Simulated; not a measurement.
# What a change does: single-point calculation on BN

System: BN (P1, 6 atoms in the cell).
Method of run 1: DFT PBE+D3(BJ), scalar-relativistic, plane waves, PAW, no spin polarisation.

The structure derives from a Materials Project entry. Text and figures count atoms from 1; the logs count them from 0 in places.

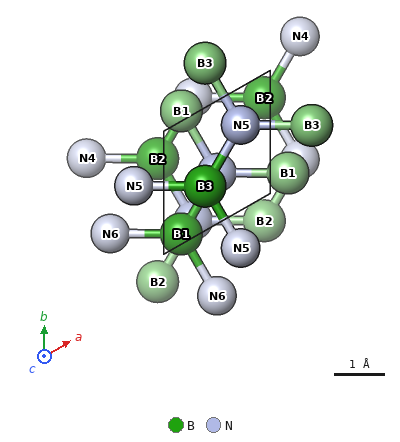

The structure (ball-and-stick view of the cell of the calculation, set on other vectors, along the c axis; neighbours outside the cell are drawn fainter; atoms are numbered from 1 in the order of the input). Near neighbours in the crystal (not all of them lie inside the picture): B has 3 N at 1.45 Å; N has 3 B at 1.45 Å.

### Input, run 1
```yaml
crystal:
  lattice:
    - [-1.2530569071, -2.1703582278, 0.0]
    - [1.2530569071, -2.1703582278, 0.0]
    - [0.2088428178, -1.0851791139, 9.8846513545]
  atoms:
    - { symbol: B, position: [0.916642076, 0.833284152, 0.5001475441] }
    - { symbol: B, position: [0.1944198538, 0.0555063742, 0.8334808775] }
    - { symbol: B, position: [0.6388642982, 0.6110619297, 0.1668142108] }
    - { symbol: "N", position: [0.8611357574, 0.7222715147, 0.8331854559] }
    - { symbol: "N", position: [0.3055802018, 0.2778270703, 0.1665187892] }
    - { symbol: "N", position: [0.5833579796, 0.5000492925, 0.4998521225] }
basis:
  ecutwfc: 420
kpoints:
  mp_grid: { grid: [10, 10, 3] }
hamiltonian:
  xc: pbe
  dispersion: d3bj
scf:
  occupations: { method: gaussian, width: 0.05 }
output:
  forces: true
  stress: true
  eigenvalues: true
```

Launched with:
```bash
dft run input.yaml --threads 2 --pin off --max-ram 5120MiB --backend cpu --events-out ev --progress --plain --runs-dir out
```

Hardware: 2 threads of AMD EPYC (Zen 5), 24 GiB of memory available, shared host.

### Output, shortened to warnings, some set-up lines, iterations and results (run 1)
```
Basis set: ecut = 420 eV, 1047 PW (Γ), exchange–correlation on 36×36×144 points (8 copies of the dense FFT grid, shifted against one another)
Symmetry: 1 space group operations
k-points: 152 of 300 (time reversal used)
Initial density: superposition of atomic densities (neutral atoms: chi_scale 0, normalization atom), corrected by the library's trained network
[...]
SCF iter   1: F=—  HF=-1628.053677 eV  |F-HF|=—  |Δ(HF+E_count)|=         —  Δρ=1.74e-3  dr2=7.31e-4  ethr=1.77e-3  ⟨swp⟩=6.6  Hψ=15316  notcnv=0  defer=2
SCF iter   2: F=—  HF=-1628.055541 eV  |F-HF|=—  |Δ(HF+E_count)|=   1.86e-3  Δρ=7.89e-4  dr2=1.08e-4  ethr=3.04e-6  ⟨swp⟩=2.4  Hψ=5660  notcnv=0  defer=54
SCF iter   3: F=—  HF=-1628.056124 eV  |F-HF|=—  |Δ(HF+E_count)|=   5.83e-4  Δρ=2.06e-4  dr2=1.22e-5  ethr=4.50e-7  ⟨swp⟩=2.0  Hψ=4012  notcnv=0  defer=14
SCF iter   4: F=—  HF=-1628.056218 eV  |F-HF|=—  |Δ(HF+E_count)|=   9.38e-5  Δρ=2.91e-5  dr2=8.14e-7  ethr=5.08e-8  ⟨swp⟩=2.0  Hψ=4238  notcnv=0  defer=14
SCF iter   5: F=—  HF=-1628.056218 eV  |F-HF|=—  |Δ(HF+E_count)|=   8.11e-8  Δρ=1.54e-5  dr2=1.61e-7  ethr=3.39e-9  ⟨swp⟩=2.1  Hψ=3808  notcnv=0  defer=15
SCF iter   6: F=-1628.056218 eV  HF=-1628.056218 eV  |F-HF|=4.74e-9  |Δ(HF+E_count)|=   1.83e-8  Δρ=6.63e-6  dr2=2.08e-8  ethr=4.17e-10  ⟨swp⟩=7.0  Hψ=10804  notcnv=0
SCF 1 converged in 6 iterations: F = -1628.056218 eV  dr2 = 2.08e-8
SCF converged after 6 iterations
Free energy (F): -1628.056218 eV
Harris-Foulkes:  -1628.056218 eV  (|F-HF|=4.74e-9)
Internal energy: -1628.056218 eV  (E = F + TS)
E sigma→0 (E₀):  -1628.056218 eV
Fermi energy:    6.911676 eV
--- Per-component energies (eV) ---
  E_band       = -55.318030
  E_kinetic    = 549.983271
  E_local      = -1026.940003  (includes V_loc(G=0)·N_el)
  E_nonlocal   = 173.407642
  E_hartree    = 329.934835
  E_xc         = -276.583375
  E_vxc        = -343.153411  (∫ρ·V_xc dr)
  E_paw        = -620.416480  (= ΣΔE_a)
  E_vpaw       = -68.485728  (= ΣTr[D̂ρ^β])
  E_aug_tail   = 0.000300  (compensation charges beyond the density's cutoff)
  E_ewald      = -756.588525
  E_disp       = -0.853881  (pairwise vdW)
  E_smearing   = -0.000000  (= −TS)
  E_closure    = -0.000000  (closes the sum)
  Σ components = -1628.056218   (vs F -1628.056218, Δ=0.00e0)
--- Forces (eV/Å), atoms counted from 1 ---
  atom   1  B      0.00010070     0.00010068    -0.01465781
  atom   2  B     -0.00561261    -0.00805051    -0.03135451
  atom   3  B      0.00196996    -0.00302906    -0.01558017
  atom   4  N      0.02336615     0.01807711     0.01787931
  atom   5  N     -0.01974356    -0.00702080     0.02953257
  atom   6  N     -0.00008223    -0.00007878     0.01406648
  max |Σ_I F_I| component: 1.14e-4 eV/Å
--- Stress (GPa, compression-positive) ---
        0.063628       0.033644      -0.176621
        0.033644      -0.131334      -0.098438
       -0.176621      -0.098439       0.123172
  P = ⅓ Tr σ = 0.0185 GPa (0.185 kbar)
```

The input of run 2 differs as follows (lines with − go, lines with + come):
```diff
+  max_iter: 50
+magnetization:
+  spin_polarized: true
+  initial_magnetization: 7
```

Predict how the results change.

The energy is the same within 0.01 meV per atom. With spin allowed, the absolute moment of the cell comes to 0.00 μB. The SCF takes 17 iterations against 6. The two runs start from different initial densities, which also moves the count.

### Output, shortened to warnings, some set-up lines, iterations and results (run 2)
```
WARN: the starting moments were not kept: the SCF closed with an absolute magnetisation of 8.3e-7 μB, where they sum to 7 μB in size (6 sites). That is at most 0.1 of that sum. Measured as dr2_m measures the in/out step, that magnetisation stands 1.0e-13 eV from none, at or under the dr2_threshold of 1.0e-7 eV: it is no larger than a step whose dr2_m would equal this threshold. The system may …
Basis set: ecut = 420 eV, 1047 PW (Γ), exchange–correlation on 36×36×144 points (8 copies of the dense FFT grid, shifted against one another)
Symmetry: 1 space group operations
k-points: 152 of 300 (time reversal used)
Initial density: superposition of atomic densities (chi_scale 0.1, normalization cell, long waves kept (reshape's long-wave potential 0.01 eV rms))
[...]
SCF iter   1: F=—  HF=-1600.404520 eV  |F-HF|=—  |Δ(HF+E_count)|=         —  Δρ=8.74e-2 (↑6.07e-2 ↓8.74e-2)  dr2=4.02e0  dr2_m=1.53e0  M=7.000 μB ∫|m|=7.000 μB  β_m=1.00  …
SCF iter   2: F=—  HF=-1626.648776 eV  |F-HF|=—  |Δ(HF+E_count)|=         —  Δρ=1.38e-1 (↑9.14e-2 ↓1.38e-1)  dr2=8.59e0  dr2_m=4.83e0  M=0.000 μB ∫|m|=0.456 μB  β_m=0.30  …
SCF iter   3: F=—  HF=-1626.238434 eV  |F-HF|=—  |Δ(HF+E_count)|=   4.10e-1  Δρ=8.04e-2 (↑7.40e-2 ↓8.04e-2)  dr2=1.44e0  dr2_m=2.54e0  M=0.000 μB ∫|m|=0.335 μB  β_m=0.30  …
SCF iter   4: F=—  HF=-1626.926900 eV  |F-HF|=—  |Δ(HF+E_count)|=   6.88e-1  Δρ=5.71e-2 (↑5.71e-2 ↓4.97e-2)  dr2=2.49e-1  dr2_m=1.29e0  M=0.000 μB ∫|m|=0.252 μB  β_m=0.30  …
SCF iter   5: F=—  HF=-1627.456288 eV  |F-HF|=—  |Δ(HF+E_count)|=   5.29e-1  Δρ=3.66e-2 (↑3.66e-2 ↓3.57e-2)  dr2=8.64e-3  dr2_m=6.40e-1  M=0.000 μB ∫|m|=0.190 μB  β_m=0.30  …
[... 8 lines ...]
SCF iter  14: F=—  HF=-1628.056218 eV  |F-HF|=—  |Δ(HF+E_count)|=   4.51e-8  Δρ=2.66e-6 (↑2.06e-6 ↓2.66e-6)  dr2=1.43e-8  dr2_m=6.14e-10  M=0.000 μB ∫|m|=0.000 μB  β_m=0.61  …
SCF iter  15: F=—  HF=-1628.056218 eV  |F-HF|=—  |Δ(HF+E_count)|=   3.32e-9  Δρ=6.69e-7 (↑6.32e-7 ↓6.69e-7)  dr2=1.10e-11  dr2_m=2.04e-10  M=0.000 μB ∫|m|=0.000 μB  β_m=0.81  …
SCF iter  16: F=—  HF=-1628.056218 eV  |F-HF|=—  |Δ(HF+E_count)|=  4.78e-10  Δρ=3.02e-7 (↑3.02e-7 ↓2.22e-7)  dr2=5.49e-12  dr2_m=3.33e-11  M=0.000 μB ∫|m|=0.000 μB  β_m=0.90  …
SCF iter  17: F=-1628.056218 eV  HF=-1628.056218 eV  |F-HF|=2.71e-11  |Δ(HF+E_count)|=  6.89e-11  Δρ=1.40e-7 (↑1.09e-7 ↓1.40e-7)  dr2=3.27e-11  dr2_m=2.30e-13  M=0.000 μB …
SCF 1 converged in 17 iterations: F = -1628.056218 eV  dr2 = 3.27e-11
WARN: the starting moments were not kept: the SCF closed with an absolute magnetisation of 8.3e-7 μB, where they sum to 7 μB in size (6 sites). That is at most 0.1 of that sum. Measured as dr2_m measures the in/out step, that magnetisation stands 1.0e-13 eV from none, at or under the dr2_threshold …
SCF converged after 17 iterations
Magnetization: 0.0000 μB (12.0000 up, 12.0000 down)
Absolute magnetization: 0.0000 μB (∫|ρ↑−ρ↓|, with the PAW one-centre terms)
Spin contamination: 0.0000 ħ² per cell (⟨S²⟩ above its minimum at these occupations)
Per-site moments (μB) at R_I (Å): [(3.090138043741862e-8, 0.5968497281457291), (3.9197892188191534e-8, 0.596849728145729), (2.4283432156970923e-8, 0.5968497281009668), (-1.1438386445814234e-7, 0.596849728145729), (-6.518336618117782e-8, 0.5968497281009668), (-7.986961039004287e-8, …
Free energy (F): -1628.056218 eV
Harris-Foulkes:  -1628.056218 eV  (|F-HF|=2.71e-11)
Internal energy: -1628.056218 eV  (E = F + TS)
E sigma→0 (E₀):  -1628.056218 eV
Fermi energy:    6.911672 eV
--- Per-component energies (eV) ---
  E_band       = -55.318129
  E_kinetic    = 549.983239
  E_local      = -1026.939956  (includes V_loc(G=0)·N_el)
  E_nonlocal   = 173.407670
  E_hartree    = 329.934778
  E_xc         = -276.583356
[...]
```

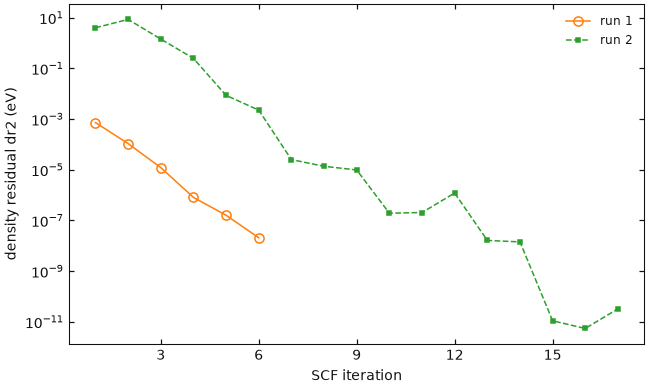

Convergence of the two runs: density residual dr2 against the SCF iteration. Run 1 takes 6 iterations in all, and run 2 takes 17.

### The two runs side by side

| quantity | run 1 | run 2 |
| --- | --- | --- |
| outcome | converged | converged |
| free energy per atom (eV) | −271.3427 | −271.3427 |
| gap on the mesh (eV) | 4.06 | 4.06 |
| pressure (GPa) | 0.02 | 0.02 |
| largest force (eV/Å) | 0.036 | 0.036 |
| SCF iterations | 6 | 17 |
| irreducible k-points | 152 | 152 |
| plane waves at Γ | 1047 | 1047 |
| net moment of the cell (μB) | – | 0.00 |
| absolute moment of the cell (μB) | – | 0.00 |
| wall time (shared host) | 1.9 s | 9.4 s |

For run 2: The input was spoiled on purpose: a spin that needn't suit the system (`magnetization`). It hardly changed the energy here: the run converged to that of the sound run within 1 meV per atom. Warnings: starting moments were lost or changed.
